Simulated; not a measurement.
System: ZrO₂, space group P4_2/nmc (No. 137).

Input of the run:
```
crystal:
  lattice:
    - [3.5477338363, 0.0, 0.0]
    - [0.0, 3.5477338363, 0.0]
    - [0.0, 0.0, 5.083040908]
  atoms:
    - { symbol: Zr, position: [0.0, 0.0, 0.0] }
    - { symbol: Zr, position: [0.5, 0.5, 0.5] }
    - { symbol: O, position: [0.0, 0.5, 0.2108195513] }
    - { symbol: O, position: [0.0, 0.5, 0.7108195513] }
    - { symbol: O, position: [0.5, 0.0, 0.2891804487] }
    - { symbol: O, position: [0.5, 0.0, 0.7891804487] }
basis:
  ecutwfc: 420
kpoints:
  mp_grid: { grid: [6, 6, 6] }
hamiltonian:
  xc: pbesol
scf:
  occupations: { method: fixed }
output:
  eigenvalues: true
phonons:
  method: dfpt
  dielectric: true
  rigid_motions: translations
  eigenvectors: true
```

Launched with:
```bash
dft run input.yaml --threads 1 --pin off --max-ram 3072MiB --backend cpu --events-out ev --progress --plain --runs-dir out
```

Method: infrared-active and silent optical phonons at the zone centre of an insulator with atoms at rest in the given cell, intensity summed over the level, zero macroscopic field, imaginary frequencies are negative; PAW. Level: PBEsol, no spin polarisation.

- wave cutoff: 420 eV
- k mesh: 6×6×6
- occupations: fixed
- pressure: 8 GPa

What does the calculation give for the infrared spectrum of the zone-centre phonons?

The strongest infrared line is at 442.8 cm⁻¹, followed by 338.7 (63 % of it) and 167.6 (60 % of it).

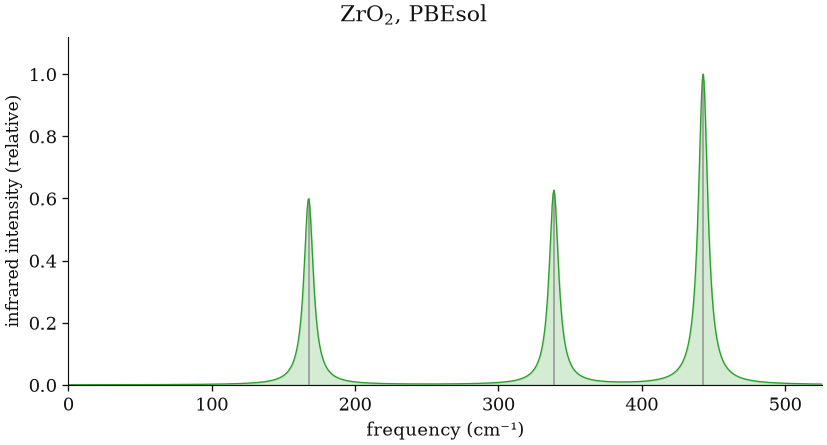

Lines are broadened by Lorentzians of 8 cm⁻¹ full width; the spectrum is scaled to its strongest line. These are zero-field (TO) frequencies; inactive modes don't show.

Time and hardware: the PBEsol phonon run behind this took 70 s (wall time) on one thread of AMD EPYC 9R45 (Zen 5), with a peak memory of 1.3 GiB. The host was shared, so the time is rough. The program was a development build.
